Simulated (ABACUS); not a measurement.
## CdO: 7 runs along one coordinate

System: CdO (Fm-3m, 2 atoms in the cell).
Method: Kohn-Sham DFT of a periodic cell, BP86, SG15 ONCV 1.2 PBE, no spin polarisation (ABACUS 3.10.1).

The 7 runs differ only in the geometry, by an even scaling of the cell at fixed fractional positions. The structure derives from an entry of the Crystallography Open Database.

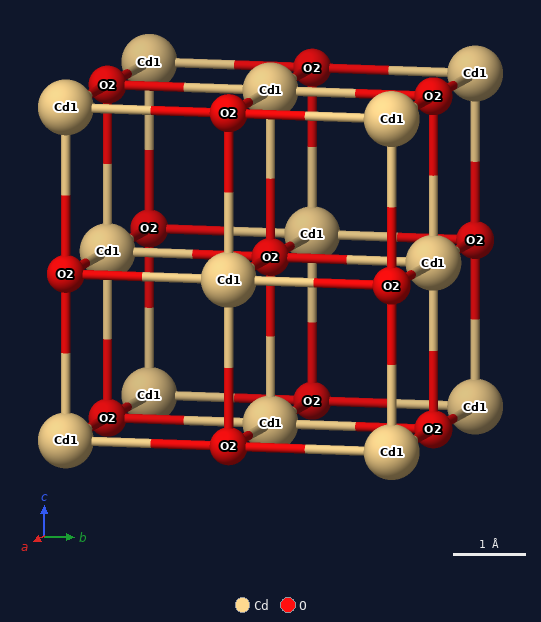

Figure 1. The structure of run 4 (ball-and-stick view of the cell 4 times as large as that of the calculation, set on its symmetry axes, seen slightly off an axis; atoms are numbered from 1 in the order of the input).

**Input file of run 4**
```
INPUT_PARAMETERS
suffix              CdO
calculation         scf
basis_type          pw
pseudo_dir          ./
symmetry            1
dft_functional      GGA_X_B88+GGA_C_P86
ecutwfc             103
pseudo_rcut         10
nspin               1
nbands              17
ks_solver           dav
smearing_method     fd
smearing_sigma      0.00367493
scf_thr             1e-08
scf_nmax            100
mixing_type         broyden
mixing_beta         0.7
cal_force           1
cal_stress          1
kpar                4
```

**File STRU of run 4**
```
ATOMIC_SPECIES
Cd 112.4140 Cd_ONCV_PBE-1.2.upf
O 15.9990 O_ONCV_PBE-1.2.upf

LATTICE_CONSTANT
6.2789831012

LATTICE_VECTORS
0.0000000000 0.7071067812 0.7071067812
0.7071067812 0.0000000000 0.7071067812
0.7071067812 0.7071067812 0.0000000000

ATOMIC_POSITIONS
Cartesian

Cd
0.0
1
0.0000000000 0.0000000000 0.0000000000 1 1 1

O
0.0
1
0.7071067812 0.7071067812 0.7071067812 1 1 1
```

**File KPT of run 4**
```
K_POINTS
0
Gamma
8 8 8 0 0 0
```

Command:
```bash
OMP_NUM_THREADS=1 mpirun -np 4 abacus > log
```

Lattice vectors (Å) and fractional positions of run 4:
```
   0.000000    2.349500    2.349500
   2.349500    0.000000    2.349500
   2.349500    2.349500    0.000000
Cd  0.000000  0.000000  0.000000
O   0.500000  0.500000  0.500000
```

Run 5 differs from it as follows:
```diff
-6.2789831012
+6.3205669826
```

**Results, with one run withheld**

```csv
run,volume per atom (Å³),"free energy per atom, from the lowest run given (meV)",pressure (GPa)
1,12.191,60.46,16.39
2,12.451,36.96,12.31
3,12.710,19.89,8.67
4,12.970,8.43,5.41
5,13.229,?,?
6,13.488,0.00,−0.09
7,13.748,1.99,−2.42
```

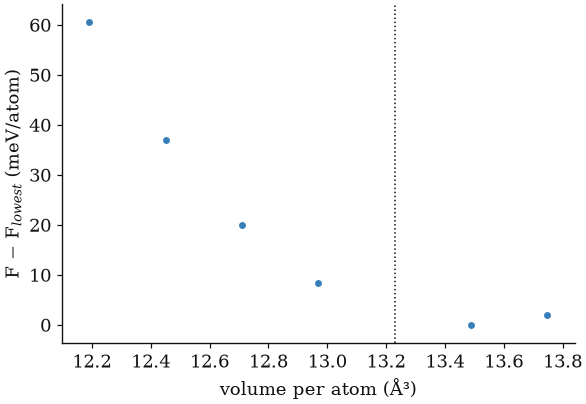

Figure 2. Free energy per atom of the runs given; the dotted line marks run 5.

Fit the runs given and predict run 5.

A cubic polynomial in V^(−2/3) (the Birch–Murnaghan form), fitted to the 6 runs given, misses them by at most 0.01 meV per atom. With x = V^(−2/3) − 0.18174 Å⁻², it reads F = 10.717 + 4137.1 x + 4.0585e+05 x² + 1.2162e+06 x³ (meV per atom). At run 5 it gives 1.99 meV per atom, and the run itself gives 1.97. The slope of the fit gives a pressure −dF/dV of 2.55 GPa there, and the run prints 2.49 GPa. The two needn't agree exactly: the fit is approximate, and the printed stress carries an error of its own. The fit has its minimum at 13.484 Å³ per atom, where V d²F/dV² gives 127 GPa: the bulk modulus at this level, since symmetry fixes the shape and the positions.

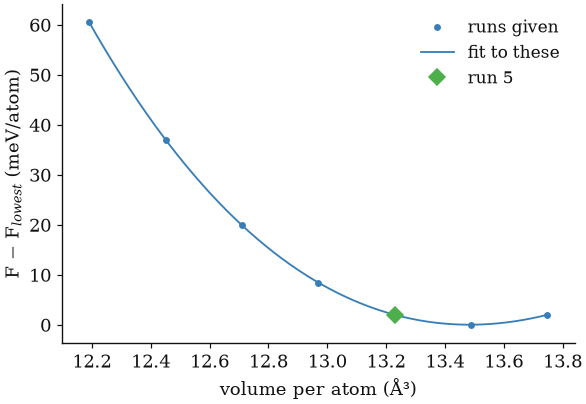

Figure 3. The fit and the withheld run.

**Some lines of the output (run 5)**
```
[...]
                             Volume (A^3) = 26.4579
 E_Fermi        0.9093190059         12.3719197796
 E_Fermi        1.1881502061         16.1656128826
 E_Fermi        1.0091564812         13.7302783177
 E_Fermi        1.0209981550         13.8913925559
 E_Fermi        1.0190232862         13.8645230867
 E_Fermi        1.0179062277         13.8493247260
 E_Fermi        1.0178380367         13.8483969398
 E_KS(sigma->0) -343.0124645212      -4666.9240025117
 E_Fermi        1.0179633849         13.8501023903
 final etot is -4666.9244737 eV
 EFERMI = 13.85010239 eV
 TOTAL-PRESSURE: 24.920066 KBAR
 !FINAL_ETOT_IS -4666.9244736607324739 eV
```

Timing: 7 timed runs behind this (BP86 equation of state; inputs of 2 atoms) took 6.2 to 11 s of wall time each (median 9.8 s), on 4 MPI ranks of Intel Xeon Platinum 8488C (Sapphire Rapids). The hosts were shared with other jobs.
